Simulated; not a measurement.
The structure in question:

```
CELL_PARAMETERS angstrom
6.35319 0.00000 0.00000
0.00000 6.35319 0.00000
0.00000 0.00000 6.35319
ATOMIC_POSITIONS crystal
In 0.00000 0.00000 0.00000
Sb 0.25000 0.25000 0.25000
In 0.00000 0.50000 0.50000
Sb 0.25000 0.75000 0.75000
In 0.50000 0.00000 0.50000
Sb 0.75000 0.25000 0.75000
In 0.50000 0.50000 0.00000
Sb 0.75000 0.75000 0.25000
```

Before looking at a picture, describe the arrangement of atoms.

Composition: InSb. The lattice is face-centred cubic and the space group F-43m (No. 216). Type of structure: zinc blende (sphalerite type). Atoms per cell: 8 (4 In, 4 Sb). Each In atom has four Sb in a tetrahedral arrangement at 2.75 Å around it. Sb is coordinated by four In in a tetrahedral arrangement at 2.75 Å. The bonds build a three-dimensional framework.

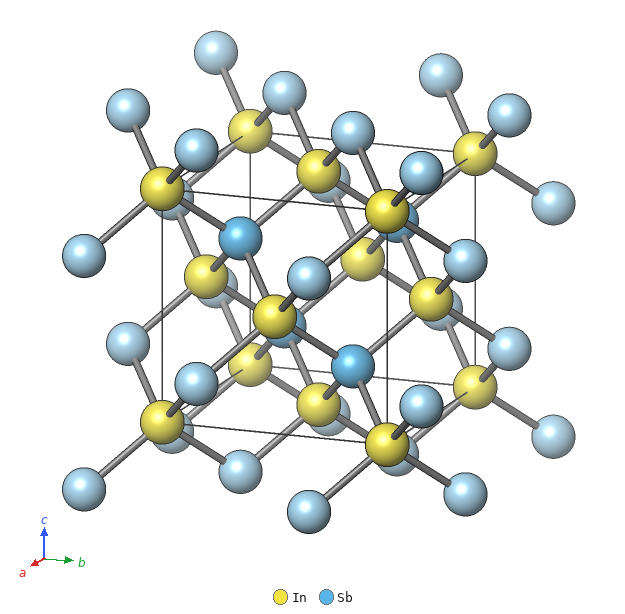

Ball-and-stick drawing of the structure, looking slightly off an axis. The conventional unit cell is outlined; an atom on or near a face, edge or corner is repeated at each equivalent position. Bonds that leave the box are completed with the atoms at their other ends, in fainter colours.

The cell started as a structure as deposited in the Crystallography Open Database. The cell was then strained or its atoms displaced on purpose. It was run through an electronic-structure code as a DFT input.

Run time: the PBEsol phonon run behind this took 2.2 min on one thread of Intel Xeon at 2.5 GHz (Skylake/Cascade Lake), with a peak memory of 0.9 GiB. Launch command: `dft run input.yaml --threads 1 --pin off --max-ram 3072MiB --backend cpu --events-out ev --progress --plain --runs-dir out`. The host was shared, and the program was a development build.
